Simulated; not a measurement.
## Two runs on SiC

System: SiC (P1, 8 atoms in the cell).
Method of the first run: DFT, PBE, plane waves, PAW, no spin polarisation.

The structure derives from an entry of the Crystallography Open Database. Text and figures count atoms from 1; the logs count them from 0 in places.

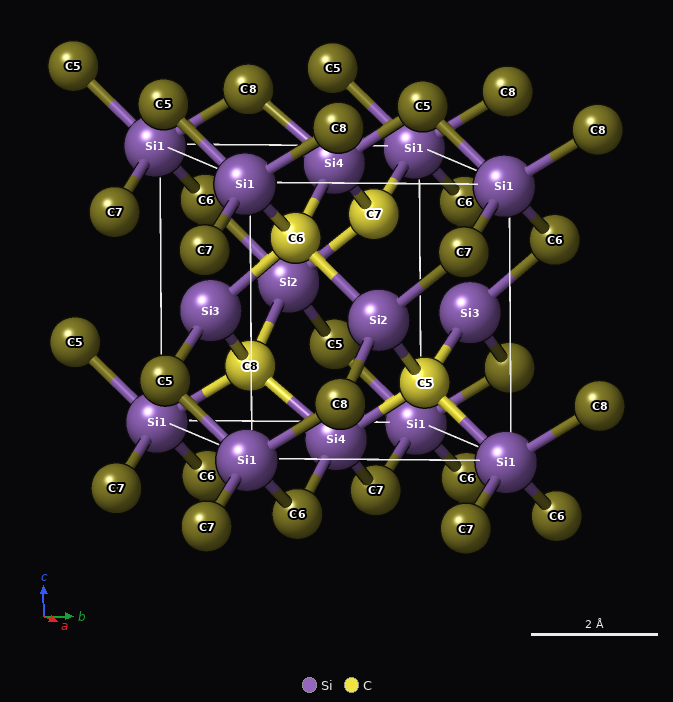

Figure 1. The structure as given in the input (ball-and-stick view of the cell of the calculation, set on other vectors, seen slightly off an axis; neighbours outside the cell are drawn fainter; atoms are numbered from 1 in the order of the input).

### The input, the first run
```yaml
crystal:
  lattice:
    - [4.4252310565, -0.1321582692, -0.0467342995]
    - [0.1321582692, -4.4188150948, 0.0759088134]
    - [0.0467342995, 0.0759088134, -4.3990487619]
  atoms:
    - { symbol: Si, position: [0.0098540085, -0.0112456279, -0.0224057886] }
    - { symbol: Si, position: [0.4982109449, 0.4991793677, -0.0175590083] }
    - { symbol: Si, position: [0.5292471019, 0.0073634199, 0.5323419674] }
    - { symbol: Si, position: [-0.0052659468, 0.4941379685, 0.5132678609] }
    - { symbol: C, position: [0.7541830481, 0.7548969073, 0.7494582514] }
    - { symbol: C, position: [0.232303124, 0.2575966732, 0.7596884359] }
    - { symbol: C, position: [0.2151887849, 0.7406747342, 0.2387048213] }
    - { symbol: C, position: [0.7662789346, 0.257396557, 0.2465034602] }
basis:
  ecutwfc: 420
kpoints:
  mp_grid: { grid: [6, 6, 6] }
hamiltonian:
  xc: pbe
scf:
  occupations: { method: gaussian, width: 0.05 }
  mixing: { preconditioner: none }
output:
  forces: true
  eigenvalues: true
  stress: true
```

Launched with:
```bash
dft run input.yaml --threads 1 --pin off --max-ram 2560MiB --backend cpu --events-out ev --progress --plain --runs-dir out
```

Hardware: 1 thread of Arm Neoverse V2, 112 GiB of memory available, shared host.

### Output, shortened to warnings, some set-up lines, iterations and results (the first run)
```
Basis set: ecut = 420 eV, 1697 PW (Γ), exchange–correlation on 60×60×60 points (8 copies of the dense FFT grid, shifted against one another)
Symmetry: 1 space group operations
k-points: 112 of 216 (time reversal used)
Initial density: superposition of atomic densities (neutral atoms: chi_scale 0, normalization atom), corrected by the library's trained network
[...]
SCF iter   1: F=—  HF=-3546.927722 eV  |F-HF|=—  |Δ(HF+E_count)|=         —  Δρ=3.01e-3  dr2=1.09e-2  ethr=1.77e-3  ⟨swp⟩=6.4  Hψ=15246  notcnv=0  defer=13
SCF iter   2: F=—  HF=-3546.926727 eV  |F-HF|=—  |Δ(HF+E_count)|=   9.95e-4  Δρ=1.59e-3  dr2=2.10e-3  ethr=3.41e-5  ⟨swp⟩=2.1  Hψ=5303  notcnv=0  defer=131
SCF iter   3: F=—  HF=-3546.926494 eV  |F-HF|=—  |Δ(HF+E_count)|=   2.33e-4  Δρ=6.41e-4  dr2=2.41e-4  ethr=6.58e-6  ⟨swp⟩=2.0  Hψ=3842  notcnv=0  defer=46
SCF iter   4: F=—  HF=-3546.926598 eV  |F-HF|=—  |Δ(HF+E_count)|=   1.04e-4  Δρ=3.03e-4  dr2=5.41e-5  ethr=7.54e-7  ⟨swp⟩=2.4  Hψ=3852  notcnv=0  defer=46
SCF iter   5: F=—  HF=-3546.926619 eV  |F-HF|=—  |Δ(HF+E_count)|=   2.16e-5  Δρ=9.60e-5  dr2=3.35e-6  ethr=1.69e-7  ⟨swp⟩=2.3  Hψ=3907  notcnv=0  defer=46
SCF iter   6: F=—  HF=-3546.926625 eV  |F-HF|=—  |Δ(HF+E_count)|=   5.66e-6  Δρ=2.30e-5  dr2=2.55e-7  ethr=1.05e-8  ⟨swp⟩=2.0  Hψ=4061  notcnv=0  defer=46
SCF iter   7: F=-3546.926625 eV  HF=-3546.926625 eV  |F-HF|=3.33e-9  |Δ(HF+E_count)|=   3.42e-7  Δρ=8.19e-6  dr2=5.52e-8  ethr=3.13e-10  ⟨swp⟩=9.0  Hψ=12202  notcnv=0
SCF 1 converged in 7 iterations: F = -3546.926625 eV  dr2 = 5.52e-8
SCF converged after 7 iterations
Free energy (F): -3546.926625 eV
Harris-Foulkes:  -3546.926625 eV  (|F-HF|=3.33e-9)
Internal energy: -3546.926499 eV  (E = F + TS)
E sigma→0 (E₀):  -3546.926562 eV
Entropy (-TS):   -0.000127 eV (-0.016 meV/atom)
Fermi energy:    9.581296 eV
--- Per-component energies (eV) ---
  E_band       = 101.924432
  E_kinetic    = 536.819786
  E_local      = -438.200638  (includes V_loc(G=0)·N_el)
  E_nonlocal   = 206.821291
  E_hartree    = 133.599788
  E_xc         = -419.741176
  E_vxc        = -434.473375  (∫ρ·V_xc dr)
  E_paw        = -2447.797337  (= ΣΔE_a)
  E_vpaw       = -36.242194  (= ΣTr[D̂ρ^β])
  E_aug_tail   = 0.000053  (compensation charges beyond the density's cutoff)
  E_ewald      = -1118.428267
  E_smearing   = -0.000127  (= −TS)
  E_closure    = -0.000000  (closes the sum)
  Σ components = -3546.926625   (vs F -3546.926625, Δ=0.00e0)
--- Forces (eV/Å), atoms counted from 1 ---
  atom   1  Si    -0.67370763    -1.00282108    -2.75939865
  atom   2  Si    -0.36110228    -0.31684408    -2.77629331
  atom   3  Si    -2.74918138    -0.96640765     4.20808179
  atom   4  Si     0.69779706    -0.26242167     3.19694424
  atom   5  C     -0.48090204     0.90109248    -1.17936953
  atom   6  C      2.13559639     0.85055040     0.66929071
  atom   7  C      2.87930025     0.08303338    -1.12639832
  atom   8  C     -1.44774886     0.71381070    -0.23287826
  max |Σ_I F_I| component: 5.15e-5 eV/Å
--- Stress (GPa, compression-positive) ---
       -1.233290      12.993098       0.347304
       12.993095       1.794960       5.947577
        0.347305       5.947578      -1.513381
  P = ⅓ Tr σ = -0.3172 GPa (-3.172 kbar)
```

The input of the second run differs as follows (lines with − go, lines with + come):
```diff
-  mixing: { preconditioner: none }
```

Predict how the results change.

Both reach the same energy, so the change doesn't alter the result. The SCF takes 6 iterations against 7.

### Output, shortened to warnings, some set-up lines, iterations and results (the second run)
```
Basis set: ecut = 420 eV, 1697 PW (Γ), exchange–correlation on 60×60×60 points (8 copies of the dense FFT grid, shifted against one another)
Symmetry: 1 space group operations
k-points: 112 of 216 (time reversal used)
Initial density: superposition of atomic densities (neutral atoms: chi_scale 0, normalization atom), corrected by the library's trained network
[...]
SCF iter   1: F=—  HF=-3546.927722 eV  |F-HF|=—  |Δ(HF+E_count)|=         —  Δρ=3.01e-3  dr2=1.09e-2  ethr=1.77e-3  ⟨swp⟩=6.4  Hψ=15246  notcnv=0  defer=13
SCF iter   2: F=—  HF=-3546.926789 eV  |F-HF|=—  |Δ(HF+E_count)|=   9.33e-4  Δρ=1.36e-3  dr2=1.98e-3  ethr=3.41e-5  ⟨swp⟩=2.5  Hψ=4946  notcnv=0  defer=91
SCF iter   3: F=—  HF=-3546.926626 eV  |F-HF|=—  |Δ(HF+E_count)|=   1.63e-4  Δρ=4.23e-4  dr2=2.25e-4  ethr=6.19e-6  ⟨swp⟩=2.0  Hψ=4052  notcnv=0  defer=14
SCF iter   4: F=—  HF=-3546.926623 eV  |F-HF|=—  |Δ(HF+E_count)|=   3.56e-6  Δρ=8.81e-5  dr2=5.67e-6  ethr=7.04e-7  ⟨swp⟩=2.3  Hψ=3909  notcnv=0  defer=14
SCF iter   5: F=—  HF=-3546.926625 eV  |F-HF|=—  |Δ(HF+E_count)|=   2.55e-6  Δρ=1.52e-5  dr2=2.03e-7  ethr=1.77e-8  ⟨swp⟩=2.1  Hψ=4054  notcnv=0  defer=14
SCF iter   6: F=-3546.926625 eV  HF=-3546.926625 eV  |F-HF|=1.50e-8  |Δ(HF+E_count)|=   6.49e-8  Δρ=6.05e-6  dr2=3.49e-8  ethr=3.13e-10  ⟨swp⟩=9.0  Hψ=12253  notcnv=0
SCF 1 converged in 6 iterations: F = -3546.926625 eV  dr2 = 3.49e-8
SCF converged after 6 iterations
Free energy (F): -3546.926625 eV
Harris-Foulkes:  -3546.926625 eV  (|F-HF|=1.50e-8)
Internal energy: -3546.926499 eV  (E = F + TS)
E sigma→0 (E₀):  -3546.926562 eV
Entropy (-TS):   -0.000127 eV (-0.016 meV/atom)
Fermi energy:    9.581296 eV
--- Per-component energies (eV) ---
  E_band       = 101.924466
  E_kinetic    = 536.819933
  E_local      = -438.200709  (includes V_loc(G=0)·N_el)
  E_nonlocal   = 206.821028
  E_hartree    = 133.599933
  E_xc         = -419.741170
  E_vxc        = -434.473385  (∫ρ·V_xc dr)
  E_paw        = -2447.797300  (= ΣΔE_a)
  E_vpaw       = -36.242121  (= ΣTr[D̂ρ^β])
  E_aug_tail   = 0.000053  (compensation charges beyond the density's cutoff)
  E_ewald      = -1118.428267
  E_smearing   = -0.000127  (= −TS)
  E_closure    = -0.000000  (closes the sum)
  Σ components = -3546.926625   (vs F -3546.926625, Δ=0.00e0)
--- Forces (eV/Å), atoms counted from 1 ---
  atom   1  Si    -0.67369622    -1.00288447    -2.75940176
  atom   2  Si    -0.36111328    -0.31680167    -2.77629771
  atom   3  Si    -2.74921626    -0.96645497     4.20810239
  atom   4  Si     0.69779703    -0.26235884     3.19696830
  atom   5  C     -0.48093493     0.90107506    -1.17935157
  atom   6  C      2.13562635     0.85057606     0.66930871
  atom   7  C      2.87932672     0.08301442    -1.12643384
  atom   8  C     -1.44778482     0.71381759    -0.23289132
  max |Σ_I F_I| component: 1.68e-5 eV/Å
--- Stress (GPa, compression-positive) ---
       -1.233181      12.993086       0.347292
       12.993084       1.795089       5.947462
        0.347292       5.947463      -1.513286
  P = ⅓ Tr σ = -0.3171 GPa (-3.171 kbar)
```

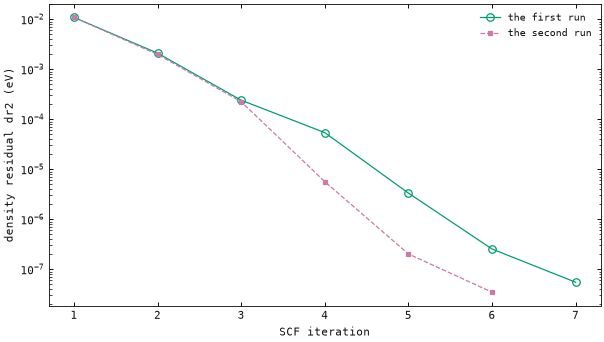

Figure 2. Convergence of the two runs: density residual dr2 against the SCF iteration. The first run takes 7 iterations in all, and the second run takes 6.

### The two runs side by side

| quantity | the first run | the second run |
| --- | --- | --- |
| outcome | converged | converged |
| free energy per atom (eV) | −443.3658 | −443.3658 |
| gap on the mesh (eV) | 0.10 | 0.10 |
| pressure (GPa) | −0.32 | −0.32 |
| largest force (eV/Å) | 5.119 | 5.119 |
| SCF iterations | 7 | 6 |
| irreducible k-points | 112 | 112 |
| plane waves at Γ | 1697 | 1697 |
| wall time (shared host) | 19 s | 18 s |
